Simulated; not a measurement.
**Band-structure calculation, with input and output: SiO2**

System: SiO2 (P6₂22, 9 atoms in the cell).
Method: DFT r2SCAN, scalar-relativistic, plane waves, PAW, no spin polarisation.

The structure derives from an entry of the Crystallography Open Database. Figures and captions count atoms from 1; the log counts them from 0 in places.

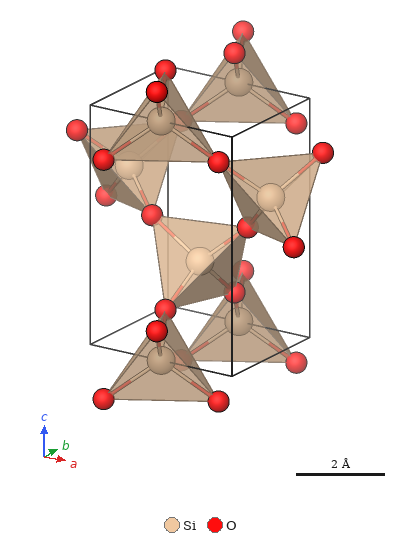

**Figure 1.** The input geometry (polyhedral view of the cell of the calculation, seen slightly off an axis; polyhedra are completed across the faces of the cell). An atom can appear more than once, as a periodic image.

Results in brief:

```json
{"quantity": "outcome", "value": "converged"}
{"quantity": "space group (tolerance 0.01 Å)", "value": "P6₂22 (180)"}
{"quantity": "electrons treated", "value": "48"}
{"quantity": "free energy", "value": "−5340.1971 eV"}
{"quantity": "Fermi energy", "value": "4.553 eV"}
{"quantity": "gap on the k-point mesh", "value": "6.30 eV"}
{"quantity": "gap on the band path", "value": "6.29 eV"}
{"quantity": "pressure", "value": "0.01 GPa"}
{"quantity": "largest force (length of the vector)", "value": "0.003 eV/Å"}
{"quantity": "hardware", "value": "2 threads of Arm Neoverse V1, 24 GiB of memory available, shared host"}
{"quantity": "wall time", "value": "1.9 min (CPU time 3.7 min)"}
{"quantity": "peak memory", "value": "0.89 GiB"}
```

Input:
```yaml
crystal:
  lattice:
    - [5.058512888, 0.0, 0.0]
    - [-2.529256444, 4.3808006664, 0.0]
    - [0.0, 0.0, 5.5417196893]
  atoms:
    - { symbol: Si, position: [0.5, 0.5, 0.3333333333] }
    - { symbol: Si, position: [0.0, 0.5, 0.6666666667] }
    - { symbol: Si, position: [0.5, 0.0, 0.0] }
    - { symbol: O, position: [0.2081992188, 0.7918007812, 0.8333333333] }
    - { symbol: O, position: [0.4163984376, 0.2081992188, 0.1666666667] }
    - { symbol: O, position: [0.2081992188, 0.4163984376, 0.5] }
    - { symbol: O, position: [0.7918007812, 0.2081992188, 0.8333333333] }
    - { symbol: O, position: [0.5836015624, 0.7918007812, 0.1666666667] }
    - { symbol: O, position: [0.7918007812, 0.5836015624, 0.5] }
basis:
  ecutwfc: 500
kpoints:
  mp_grid: { grid: [6, 6, 4] }
  band_path:
    path:
      - [[0.0, 0.0, 0.0], [0.5, 0.0, 0.0], [0.33333333, 0.33333333, 0.0], [0.0, 0.0, 0.0], [0.0, 0.0, 0.5], [0.5, 0.0, 0.5], [0.33333333, 0.33333333, 0.5], [0.0, 0.0, 0.5]]
      - [[0.5, 0.0, 0.5], [0.5, 0.0, 0.0]]
      - [[0.33333333, 0.33333333, 0.5], [0.33333333, 0.33333333, 0.0]]
    npoints: 14
hamiltonian:
  xc: r2scan
scf:
  occupations: { method: gaussian, width: 0.02 }
  n_extra_bands: 22
output:
  forces: true
  stress: true
  eigenvalues: true
  populations: true
  dos: { projected: true, de: 0.02, nscf_kmesh: { grid: [9, 9, 6] } }
  bader: true
  write_density: true
  write_potential: true
  elf: true
  volumetric_format: npy
```

Run as:
```bash
dft run input.yaml --threads 2 --pin off --max-ram 5120MiB --backend cpu --events-out ev --progress --plain --runs-dir out
```

Log:
```
scf.n_extra_bands = 22 over 24 filled bands (N_el = 48.0): the run solves 46 bands
Engine: dft, aarch64-unknown-linux-gnu
Pseudopotentials: kind: paw
Pseudopotential: Si, paw, valence charge 4, recommended cutoff 500 eV (meta_gga), Si.paw
Pseudopotential: O, paw, valence charge 6, recommended cutoff 500 eV (meta_gga), O.paw
Functional definition: r2SCAN
  parameter k0 = 0.174
  parameter k1 = 0.065
  parameter a1 = 4.9479
  exchange = r2scan_x(k0 = k0, k1 = k1, a1 = a1)
  correlation = r2scan_c
Crystal: 9 atoms, lattice volume = 122.806 Å³
Basis set: ecut = 500 eV, 3147 PW (Γ), exchange–correlation on 160×160×180 points (64 copies of the dense FFT grid, shifted against one another)
Bands: 46, of which v1, the nominal top of the filled ones, is band 24 counted from 1 (23 counted from 0)
Symmetry: 12 space group operations
Space group: P6222 (ITA 180), of the structure as read, at distance tolerance 5.0e-5 Å
k-points: 21 of 144 (time reversal used)
Non-local potential: Si, projectors of the file, l = 0: 2, l = 1: 2, l = 2: 2
Non-local potential: O, projectors of the file, l = 0: 2, l = 1: 2, l = 2: 1
PAW form: soft (Blöchl's): semilocal exchange-correlation on the pseudo side does not see the compensation charge
PAW frozen core: Si, regenerated for the run's functional (the file was generated under x = pbe(κ = 0.804, μ = 0.2195149727645171), c = pbe(β = 0.06672455060314922))
PAW frozen core: O, regenerated for the run's functional (the file was generated under x = pbe(κ = 0.804, μ = 0.2195149727645171), c = pbe(β = 0.06672455060314922))
PAW one-centre angular grid: Si, 302 points (default); XC on 160 Gauss nodes
PAW one-centre angular grid: O, 302 points (default); XC on 160 Gauss nodes
Initial density: superposition of atomic densities (neutral atoms: chi_scale 0, normalization atom), corrected by the library's trained network
Initial wavefunctions: pseudopotential atomic-orbital guess
Functional: x = r2scan, c = r2scan; τ floored in thin density (d = 2e-4 eV/Å³)
SCF iter   1: F=—  HF=-5339.944361 eV  |F-HF|=—  |Δ(HF+E_count)|=         —  Δρ=6.43e-3  dr2=4.99e-2  dr2_τ=7.87e-1  ethr=1.77e-3  ⟨swp⟩=6.1  Hψ=4884  notcnv=0  defer=181
preconditioner: auto → Resta (q_TF=auto, 2.333 Å⁻¹)  ε∞=2.2  [insulator: Δε(μ)=6.343 eV  Ē_g=21.029 eV  σ=0.020 eV  W_gap=1.00  n_scr=22 (ndim 8)  ℏωp=23.2 eV  f_vac=0.190  D(μ)=0.00/eV (n_scr^D=0)  ε∞_Penn≈2.2]
SCF iter   2: F=—  HF=-5340.198855 eV  |F-HF|=—  |Δ(HF+E_count)|=   2.54e-1  Δρ=4.35e-3  dr2=1.48e-2  dr2_τ=1.18e-3  ethr=1.04e-4  ⟨swp⟩=3.0  Hψ=1921  notcnv=0  defer=320
SCF iter   3: F=—  HF=-5340.196927 eV  |F-HF|=—  |Δ(HF+E_count)|=   1.93e-3  Δρ=5.06e-4  dr2=2.18e-4  dr2_τ=1.43e-4  ethr=3.08e-5  ⟨swp⟩=2.0  Hψ=1166  notcnv=0  defer=320
SCF iter   4: F=—  HF=-5340.196982 eV  |F-HF|=—  |Δ(HF+E_count)|=   5.55e-5  Δρ=2.07e-4  dr2=2.85e-5  dr2_τ=2.43e-6  ethr=4.54e-7  ⟨swp⟩=2.0  Hψ=1146  notcnv=0  defer=320
SCF iter   5: F=—  HF=-5340.197053 eV  |F-HF|=—  |Δ(HF+E_count)|=   7.10e-5  Δρ=7.81e-5  dr2=6.37e-6  dr2_τ=4.24e-7  ethr=5.93e-8  ⟨swp⟩=2.0  Hψ=1134  notcnv=0  defer=320
SCF iter   6: F=—  HF=-5340.197054 eV  |F-HF|=—  |Δ(HF+E_count)|=   4.84e-7  Δρ=4.60e-5  dr2=2.28e-6  dr2_τ=4.22e-8  ethr=1.33e-8  ⟨swp⟩=1.6  Hψ=827  notcnv=0  defer=320
SCF iter   7: F=—  HF=-5340.197054 eV  |F-HF|=—  |Δ(HF+E_count)|=   1.09e-8  Δρ=9.90e-6  dr2=1.01e-7  dr2_τ=2.49e-9  ethr=4.75e-9  ⟨swp⟩=3.0  Hψ=1294  notcnv=0  defer=320
SCF iter   8: F=-5340.197054 eV  HF=-5340.197054 eV  |F-HF|=2.56e-10  |Δ(HF+E_count)|=   2.41e-9  Δρ=9.25e-7  dr2=8.62e-10  dr2_τ=2.51e-11  ethr=2.08e-10  ⟨swp⟩=17.1  Hψ=7666  notcnv=0
SCF 1 converged in 8 iterations: F = -5340.197054 eV  dr2 = 8.62e-10
  greatest PAW one-centre occupation: 0.869 electrons in one spin orbital (limit 2), on the O atom at site 6 (counted from 0), in its partial waves of l = 0
NSCF: frozen V_eff on 129 k-points
NSCF: frozen V_eff on 48 k-points
SCF converged after 8 iterations
Free energy (F): -5340.197054 eV
Harris-Foulkes:  -5340.197054 eV  (|F-HF|=2.56e-10)
Internal energy: -5340.197054 eV  (E = F + TS)
E sigma→0 (E₀):  -5340.197054 eV
Fermi energy:    4.553291 eV
--- Per-component energies (eV) ---
  E_band       = -278.426851
  E_kinetic    = 1215.958009
  E_local      = -3180.415456  (includes V_loc(G=0)·N_el)
  E_nonlocal   = 354.004063
  E_hartree    = 1157.675004
  E_xc         = -599.923001
  E_vxc        = -794.210278  (∫ρ·V_xc dr)
  E_paw        = -2526.121556  (= ΣΔE_a)
  E_vpaw       = -239.199201  (= ΣTr[D̂ρ^β])
  E_aug_tail   = 0.006275  (compensation charges beyond the density's cutoff)
  E_vtau       = 50.080680  (kinetic-family band-sum trace: ∫τ·v_τ [+ j·A + Jᵃ·Aᵃ] dr)
  E_ewald      = -1760.959448
  E_core_change = -0.420944  (= ΣΔE_core)
  E_smearing   = -0.000000  (= −TS)
  E_closure    = -0.000000  (closes the sum)
  Σ components = -5340.197054   (vs F -5340.197054, Δ=0.00e0)
--- Forces (eV/Å), atoms counted from 1 ---
  atom   1  Si     0.00000000    -0.00000000    -0.00000000
  atom   2  Si     0.00000000     0.00000000     0.00000000
  atom   3  Si     0.00000000    -0.00000000    -0.00000000
  atom   4  O      0.00278605    -0.00160853    -0.00000000
  atom   5  O      0.00278605     0.00160853     0.00000000
  atom   6  O      0.00000000     0.00321706     0.00000000
  atom   7  O     -0.00278605     0.00160853    -0.00000000
  atom   8  O     -0.00278605    -0.00160853     0.00000000
  atom   9  O     -0.00000000    -0.00321706     0.00000000
  max |Σ_I F_I| component: 1.17e-17 eV/Å
--- Stress (GPa, compression-positive) ---
        0.013892      -0.000000      -0.000000
        0.000000       0.013892       0.000000
        0.000000       0.000000      -0.005024
  P = ⅓ Tr σ = 0.0076 GPa (0.076 kbar)
--- Band table (eV; the first three rows and the last of 21) ---
  k-point 0: bands = ["-18.9970", "-17.5491", "-17.5491", "-16.9660", "-16.9257", "-16.9257", "-7.2291", "-7.2291", "-4.3977", "-4.1136", "-4.0113", "-4.0113", "-1.5451", "-1.5019", "-1.5019", "-1.1898", "-0.3479", "-0.3348", "-0.3348", "0.3972", "0.3972", "0.9456", "0.9456", "1.2164", "7.7038", "11.1546", "11.1546", "11.4934", "11.4934", "12.5189", "13.3899", "14.6538", "15.4814", "15.4814", "16.0016", "16.0016", "16.0391", "16.3844", "16.3844", "17.3925", "17.3925", "17.7010", "17.7010", "18.4745", "19.1955", "19.1955"]
  k-point 1: bands = ["-18.8845", "-18.0864", "-17.1007", "-16.9595", "-16.9317", "-16.9252", "-8.0810", "-6.1167", "-4.4621", "-4.3812", "-4.3548", "-3.5420", "-1.5594", "-1.4284", "-1.2897", "-1.0240", "-0.6058", "-0.4464", "-0.3606", "-0.2499", "0.4503", "0.9131", "1.2828", "1.3346", "8.2634", "10.8126", "10.8691", "11.4622", "12.1150", "12.9193", "13.1354", "14.3392", "14.9886", "15.0913", "15.1201", "15.5105", "15.9125", "16.0748", "16.5629", "17.1231", "17.4881", "17.8394", "17.9471", "19.2836", "19.3681", "19.7804"]
  k-point 2: bands = ["-18.5635", "-18.5635", "-16.9448", "-16.9448", "-16.9258", "-16.9205", "-8.4042", "-5.0637", "-5.0637", "-4.5187", "-4.5187", "-3.2998", "-1.3662", "-1.3662", "-1.1725", "-0.7690", "-0.7690", "-0.6995", "-0.6995", "-0.4333", "0.2432", "1.1094", "1.3996", "1.3996", "9.5756", "9.5756", "10.6716", "12.1690", "12.1690", "12.6997", "13.9126", "13.9126", "14.4828", "14.4828", "14.5737", "14.8557", "15.9803", "15.9803", "16.4466", "17.4710", "17.4710", "17.5897", "17.6615", "20.0244", "20.1969", "20.1969"]
  k-point 20: bands = ["-18.5010", "-17.8505", "-17.8505", "-16.9768", "-16.9535", "-16.9535", "-6.6505", "-6.6505", "-5.5436", "-3.9544", "-3.9544", "-3.7606", "-1.9037", "-1.5239", "-1.5239", "-0.7684", "-0.6273", "-0.6273", "0.3734", "0.3734", "0.4906", "0.5176", "0.7336", "0.7336", "11.0403", "11.4846", "11.4846", "11.7076", "12.3858", "12.3858", "12.8967", "12.8967", "13.7705", "13.7705", "13.8496", "14.1688", "15.7676", "15.7676", "18.1484", "18.2999", "18.2999", "18.5610", "18.5610", "19.3302", "19.5408", "19.7105"]
--- Löwdin populations: 9 sites ---
  site symbol       q [e]
     0     Si      2.1302
     1     Si      2.1302
     2     Si      2.1302
     3      O      6.8282
     4      O      6.8282
     5      O      6.8282
     6      O      6.8282
     7      O      6.8282
     8      O      6.8282
  spilling = 0.013344 (of n_electrons = 48.000000)
--- Bader charges: 9 sites ---
  site symbol  charge [e]  shift [e]
     0     Si      3.3738     0.0090
     1     Si      3.3738     0.0090
     2     Si      3.3738     0.0090
     3      O     -1.6869     0.0045
     4      O     -1.6869     0.0045
     5      O     -1.6869     0.0045
     6      O     -1.6869     0.0045
     7      O     -1.6869     0.0045
     8      O     -1.6869     0.0045
  estimated error of the sums over rays = 4.1e-4 e
```

File bader_charges.tsv:
```
# site	symbol	x_ang	y_ang	z_ang	partial_charge_e	electrons	volume_ang3	relative_density_drop	shared_charge_e	partial_wave_shift_e
# quadrature_error_electrons = 4.1e-4
0	Si	1.2646	2.1904	1.8472	3.37381	10.62619	2.69	-	3.37381	0.00901
1	Si	-1.2646	2.1904	3.6945	3.37382	10.62618	2.69	-	3.37382	0.00901
2	Si	2.5293	0.0000	0.0000	3.37379	10.62621	2.69	-	3.37379	0.00901
3	O	-0.9495	3.4687	4.6181	-1.68690	9.68690	19.12	-	-1.68690	0.00450
4	O	1.5798	0.9121	0.9236	-1.68690	9.68690	19.12	-	-1.68690	0.00450
5	O	0.0000	1.8242	2.7709	-1.68691	9.68691	19.12	-	-1.68691	0.00450
6	O	3.4787	0.9121	4.6181	-1.68690	9.68690	19.12	-	-1.68690	0.00450
7	O	0.9495	3.4687	0.9236	-1.68691	9.68691	19.12	-	-1.68691	0.00450
8	O	2.5293	2.5566	2.7709	-1.68691	9.68691	19.12	-	-1.68691	0.00450
```

File populations.tsv:
```
# site	symbol	l	j	q
# orbitals = lowdin
# n_electrons = 48.000000
# spilling = 0.013344
0	Si	0_3S	-	0.654213
0	Si	1_3P	-	1.475949
1	Si	0_3S	-	0.654213
1	Si	1_3P	-	1.475949
2	Si	0_3S	-	0.654213
2	Si	1_3P	-	1.475949
3	O	0_2S	-	1.596793
3	O	1_2P	-	5.231371
4	O	0_2S	-	1.596793
4	O	1_2P	-	5.231371
5	O	0_2S	-	1.596793
5	O	1_2P	-	5.231371
6	O	0_2S	-	1.596793
6	O	1_2P	-	5.231371
7	O	0_2S	-	1.596793
7	O	1_2P	-	5.231371
8	O	0_2S	-	1.596793
8	O	1_2P	-	5.231371
```

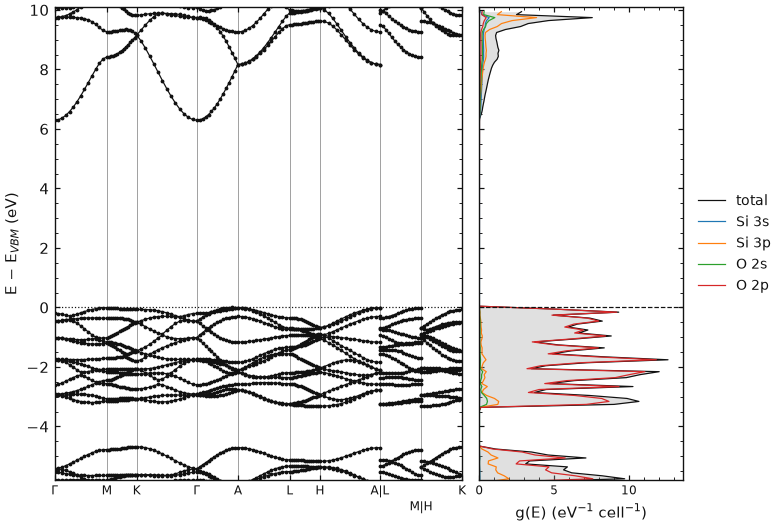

**Figure 2.** Band structure along Γ–M–K–Γ–A–L–H–A|L–M|H–K and density of states (projected on Löwdin-orthogonalised atomic shells), with energies from the valence-band top. There is a gap of 6.29 eV on this path, indirect, from between Γ and A to Γ.

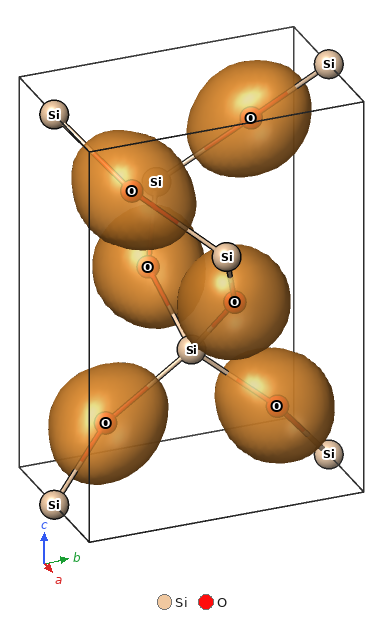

**Figure 3.** Isosurface of the valence electron density at 0.8 e/Å³ (orange), seen slightly off an axis. Sticks mark near contacts. The outline is the cell set on symmetry axes. At this value the density breaks into separate islands; it holds about 65 % of the electrons treated as valence. On the grid the lowest density along these lines, outside the cores, is 1.1 e/Å³ (Si–O, 1.61 Å). The fields are those of the smooth PAW valence density.

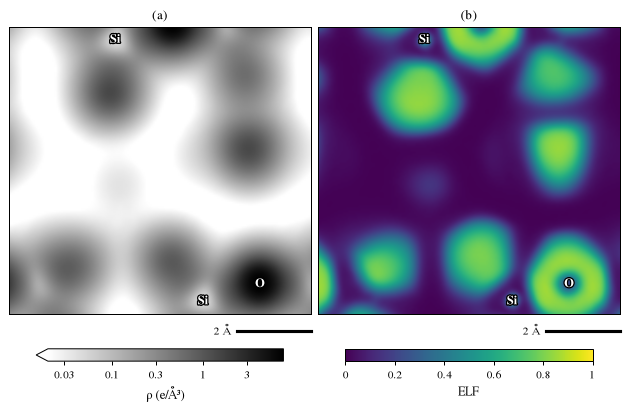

**Figure 4.** (a) valence pseudo-density; (b) electron localisation function on the (111) plane of the conventional cell. Atoms in the plane: Si and O. Si–O (1.61 Å): the density is about 1.3 e/Å³ at the midpoint; the ELF peaks at about 0.85 between the atoms, which marks a polar covalent bond. Away from the nuclei the density in this plane falls to 0.008 e/Å³ at its lowest.

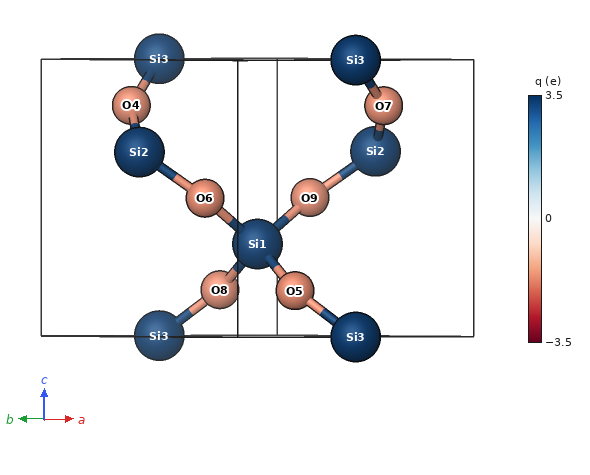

**Figure 5.** Bader charges, as the colour of each atom (ball-and-stick view of the cell of the calculation, seen at an oblique angle; atoms are numbered from 1 in the order of the input). By element: Si +3.37 and O −1.69 e.
